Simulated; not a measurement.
Se: nudged elastic band (part 4 of 4)

Continued. System: Se (defect cell, 23 atoms in the cell). Method: DFT with LDA, PAW plane waves, no spin polarisation; cutoff 420 eV, 2×2×2 k-mesh, cold smearing of 0.15 eV. The structure derives from an entry of the Crystallography Open Database.

Geometry of the input (Å; fractional positions):
```
8.8196  0.0000  0.0000
-4.4098  7.6380  0.0000
0.0000  0.0000  10.0061
Se 0.0025  0.1131  0.3329
Se 0.3890  0.3906  0.5000
Se 0.1070  -0.0048  0.6654
Se -0.0031  0.1119  0.8340
Se 0.3835  0.3859  1.0002
Se 0.1162  0.4995  0.1698
Se -0.0053  0.6073  0.3347
Se 0.3867  0.8857  0.4995
Se 0.1108  0.5009  0.6681
Se -0.0003  0.6111  0.8331
Se 0.3875  0.8859  1.0022
Se 0.6098  0.0007  0.1658
Se 0.4964  0.1123  0.3358
Se 0.8886  0.3912  0.4968
Se 0.6128  0.0024  0.6675
Se 0.4985  0.1152  0.8324
Se 0.8867  0.3866  0.9993
Se 0.6191  0.5032  0.1655
Se 0.5059  0.6161  0.3277
Se 0.8830  0.8848  0.4978
Se 0.6141  0.5046  0.6680
Se 0.4981  0.6157  0.8313
Se 0.8893  0.8894  0.9981
```

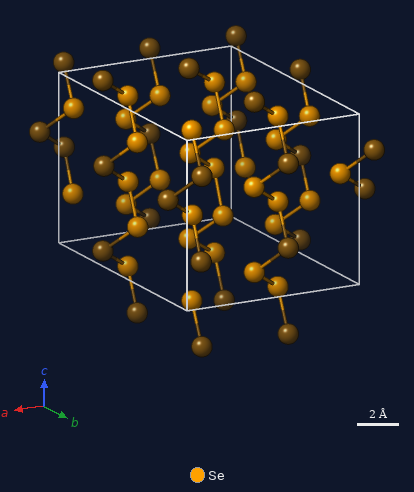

The input geometry (ball-and-stick view of the cell of the calculation, seen at an oblique angle; neighbours outside the cell are drawn fainter).

The last band as extended XYZ, continued:
```
23
Lattice="8.8196 0.0000 0.0000 -4.4098 7.6380 0.0000 0.0000 0.0000 10.0061" Properties=species:S:1:pos:R:3:forces:R:3 image=3 energy=-123811.95893
Se   -0.6366    1.0609    3.1102    0.0199   0.0357  -0.0159
Se    1.5205    2.8294    4.9521   -0.0062  -0.0083  -0.0096
Se    0.7471    0.2597    6.6773   -0.0988  -0.0155  -0.0582
Se   -0.6134    1.2087    8.3468    0.0102  -0.0350  -0.1165
Se    1.4966    2.7656    9.9933   -0.0038   0.0309   0.0043
Se   -1.0837    3.7517    1.6886   -0.0065   0.0213   0.0242
Se   -2.5054    4.5395    3.4029   -0.0234  -0.0063   0.0153
Se   -0.2578    6.8681    5.0788   -0.0235  -0.0232  -0.0049
Se   -1.1036    3.6454    6.7200   -0.0367   0.0044  -0.0106
Se   -2.6453    4.4413    8.3583   -0.0073   0.0005   0.0198
Se   -0.3132    6.8269   10.0570   -0.0361   0.0085  -0.0279
Se    5.5710    0.0797    1.7141   -0.0281   0.0128   0.0173
Se    4.0363    0.8654    3.3706   -0.0230   0.0050   0.0032
Se    6.1922    2.7889    5.0239    0.0164   0.0349   0.0175
Se    5.6435    0.1212    6.7326    0.0293   0.0082   0.0243
Se    4.0531    0.8742    8.3832   -0.0060  -0.0086  -0.0001
Se    6.1724    2.8029   10.0591    0.0233   0.0177  -0.0111
Se    3.0210    3.6277    1.6389   -0.0441  -0.0320  -0.0389
Se    1.6306    4.5804    3.2884    0.0025   0.0111  -0.0075
Se    3.7811    6.9735    4.9344    0.0344  -0.0650   0.0784
Se    3.0136    3.6665    6.6380   -0.0093  -0.0234   0.0017
Se    1.6570    4.5805    8.3213   -0.0051  -0.0153   0.0057
Se    4.7143    7.9419   11.1139    0.2219   0.0416   0.0896
23
Lattice="8.8196 0.0000 0.0000 -4.4098 7.6380 0.0000 0.0000 0.0000 10.0061" Properties=species:S:1:pos:R:3:forces:R:3 image=4 energy=-123812.01184
Se   -0.5405    1.0273    3.1835   -0.0034   0.0062   0.0121
Se    1.5301    2.7723    4.9451   -0.0028  -0.0016   0.0048
Se    0.8345    0.2378    6.6660    0.0055   0.0045  -0.0062
Se   -0.5250    1.1919    8.2901   -0.0087  -0.0054   0.0066
Se    1.5069    2.6937   10.0048   -0.0046  -0.0026   0.0045
Se   -1.1003    3.7150    1.7064    0.0070  -0.0002   0.0004
Se   -2.5102    4.5617    3.4048   -0.0092  -0.0077   0.0048
Se   -0.3050    6.9533    5.0878   -0.0005   0.0020  -0.0023
Se   -1.1113    3.6453    6.7230    0.0019   0.0037  -0.0032
Se   -2.6080    4.4736    8.3736    0.0005  -0.0134   0.0069
Se   -0.3569    6.9410   10.0747   -0.0016   0.0003  -0.0086
Se    5.4961    0.1816    1.7546   -0.0020   0.0122   0.0014
Se    3.9556    0.9901    3.4013   -0.0006  -0.0112  -0.0027
Se    6.1479    2.8218    5.0382    0.0070   0.0076   0.0005
Se    5.5859    0.1823    6.7500   -0.0004   0.0096  -0.0034
Se    3.9941    0.9727    8.3867    0.0045  -0.0075  -0.0038
Se    6.1615    2.8083   10.0650    0.0011   0.0045  -0.0068
Se    3.0358    3.6095    1.6251    0.0026   0.0021   0.0059
Se    1.6452    4.5256    3.2853    0.0019   0.0032  -0.0035
Se    3.8689    6.9258    4.9542   -0.0018  -0.0051  -0.0008
Se    3.0295    3.6325    6.6372   -0.0010   0.0002   0.0056
Se    1.6609    4.5109    8.3146    0.0018   0.0022  -0.0001
Se    5.0702    7.9424   11.3522    0.0029  -0.0036  -0.0120
```

Results in brief:

```tsv
quantity	value
outcome	converged
highest image above the start	0.239 eV
highest image above the end	0.239 eV
electrons treated	368
hardware	4 threads of Intel Xeon (Granite Rapids), 192 GiB of memory available, shared host
wall time	9.9 min (CPU time 33 min)
peak memory	4.7 GiB
```

Remarks:

Whether the highest image is a saddle point, and of what order, was not checked.
